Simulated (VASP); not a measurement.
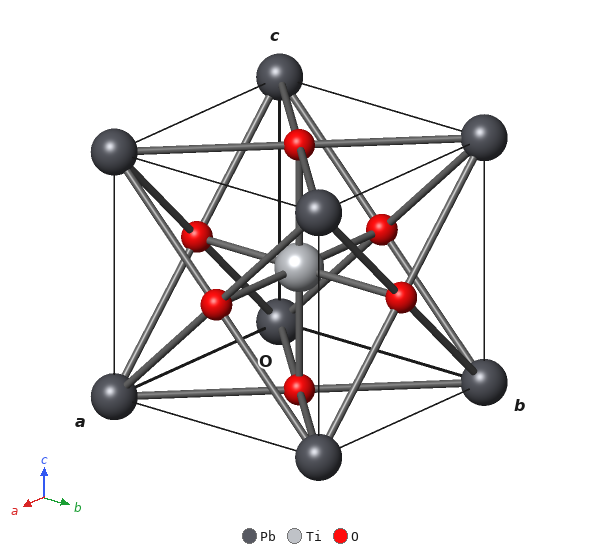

One unit cell is drawn above. Crystal: TiPbO3, the geometry relaxed with VASP Kohn-Sham DFT of a periodic cell, PBE, VASP PAW PBE potentials, recommended (VASP). Geometry calculated from the standardised cell; symmetry tolerance 0.002 Å.

```
CELL_PARAMETERS angstrom
3.96804 0.00000 0.00000
0.00000 3.96804 0.00000
0.00000 0.00000 3.96804
ATOMIC_POSITIONS crystal
Pb 0.00000 0.00000 0.00000
Ti 0.50000 0.50000 0.50000
O 0.00000 0.50000 0.50000
O 0.50000 0.50000 0.00000
O 0.50000 0.00000 0.50000
```

Q: What is its point group?

A: m-3m (Oh), order 48, cubic system: three fourfold axes, four threefold axes, six twofold axes, nine mirror planes, an inversion centre.

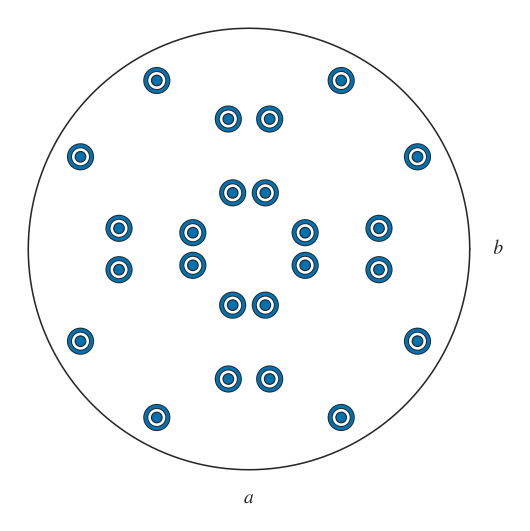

Stereographic projection: filled dots lie in the upper hemisphere, open rings in the lower. The poles are one general form. The c axis points at the viewer.

Q: What does this class allow?

A: Class m-3m is centrosymmetric, so neither piezoelectric nor pyroelectric; it is not chiral. Its Laue class is m-3m.

Time and hardware: the PBE cell relaxation behind this (5 atoms in its input) took 69 s of wall time on one MPI rank of Intel Xeon Platinum 8488C (Sapphire Rapids). The command was `mpirun -np 1 vasp_std > vasp.out`. The host was shared with other jobs, which can slow a run.
